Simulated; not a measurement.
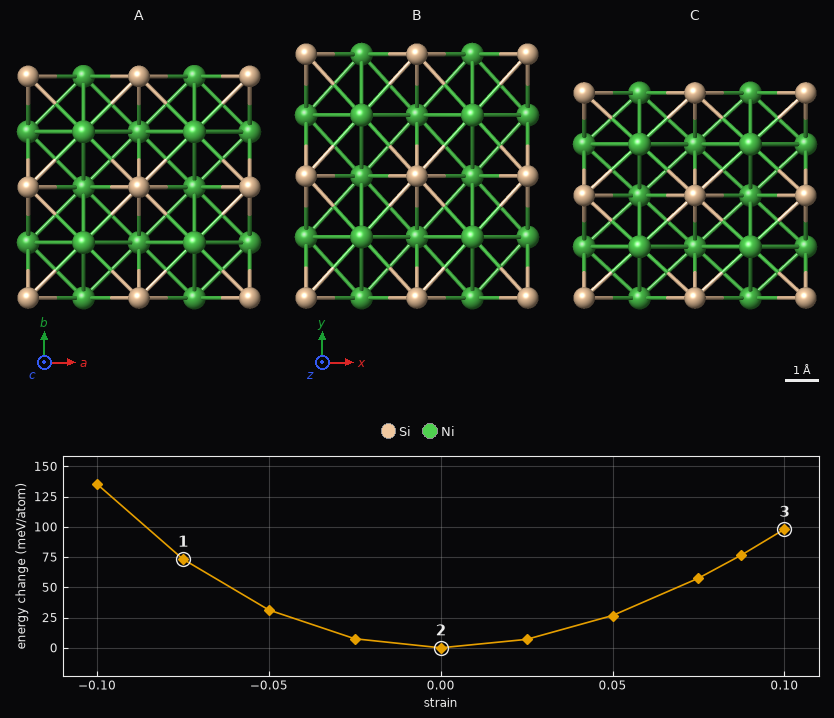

A crystal of SiNi$_{3}$ (Pm-3m): the cell is strained along y alone, with the atoms kept at their fractional coordinates. x, y and z are the Cartesian axes of the input. The frames are shuffled; the numbered points of the plot belong to them. Style: ball-and-stick. Shown: the cell of the calculation, repeated 2 × 2 × 2 with one cell outlined, along the c axis.

These are results of DFT PBEsol, scalar-relativistic, plane waves, PAW, not measurements. (plane-wave cutoff 420 eV; k-point mesh 14 × 14 × 14; occupations gaussian; smearing width 0.15 eV; no spin polarisation). Energies (free energies at the smearing named) are counted from the relaxed crystal.

Q: Which frame belongs to which numbered point?

A: Point 1 is frame C (the strain −0.075, 73.3 meV/atom); 2 is frame A (the strain 0.00, 0.0 meV/atom); 3 is frame B (the strain 0.10, 98.0 meV/atom). The lowest computed point lies at the strain 0.00 (0.0 meV/atom). The distortion takes the space group from Pm-3m to P4/mmm. At the strain −0.10 the cell of the drawing goes b 3.461 → 3.115 Å.

Limits of the set-up: an element that often carries a moment was run without spin polarisation.

Time and hardware: 10 of the runs behind this (PBEsol single point; inputs of 4 atoms) took 14 to 24 s of wall time each (median 20 s), on one thread of Intel Xeon Platinum 8259CL (Skylake/Cascade Lake). Launch command: `dft run input.yaml --threads 1 --pin off --max-ram 2560MiB --backend cpu --events-out ev --progress --plain --runs-dir out`. The hosts were shared, and the program was a development build.
